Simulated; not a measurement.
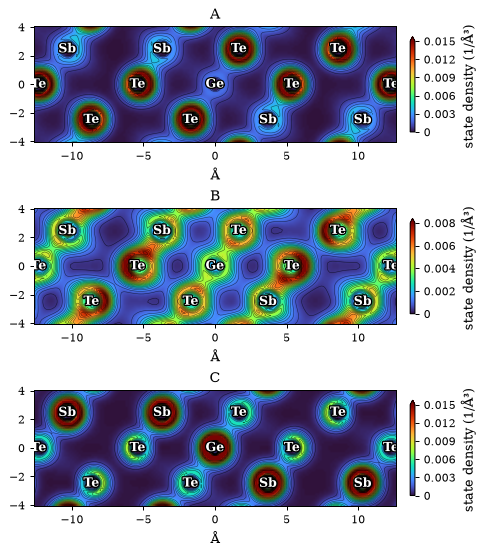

GeSb$_{4}$Te$_{7}$: densities of the states in three energy windows, on the (110) plane of the conventional cell.

Space group P-3m1. Spin-orbit coupling, left out here, splits and shifts the levels of such heavy elements, by tenths of an eV up to several eV. The cell comes from a database of computed structures, not from a measurement.

Theory: DFT PBE, scalar-relativistic, plane waves, PAW.

The plotted fields are those of the smooth pseudo-waves, so they aren't physical inside the PAW spheres.

Match the panels to the energy ranges (zero at the valence-band maximum): −12.9 to −10.6 eV, −9.4 to −5.9 eV and −3.5 to −1.7 eV.

Panel A: −12.9 to −10.6 eV, a separate group of bands, mainly Te 5s (75 %), Sb 5s (10 %) and Sb 5p (10 %).
Panel B: −3.5 to −1.7 eV, the middle third of the upper valence band, mainly Te 5p (60 %) and Sb 5p (30 %).
Panel C: −9.4 to −5.9 eV, a separate group of bands, mainly Sb 5s (50 %), Te 5s (20 %) and Te 5p (15 %).
The characters are Löwdin shares on a minimal set of atomic orbitals.

The run took 18 s on 2 threads of Intel(R) Xeon(R) 6975P-C (Granite Rapids), on a shared host, peak memory 1.3 GiB.
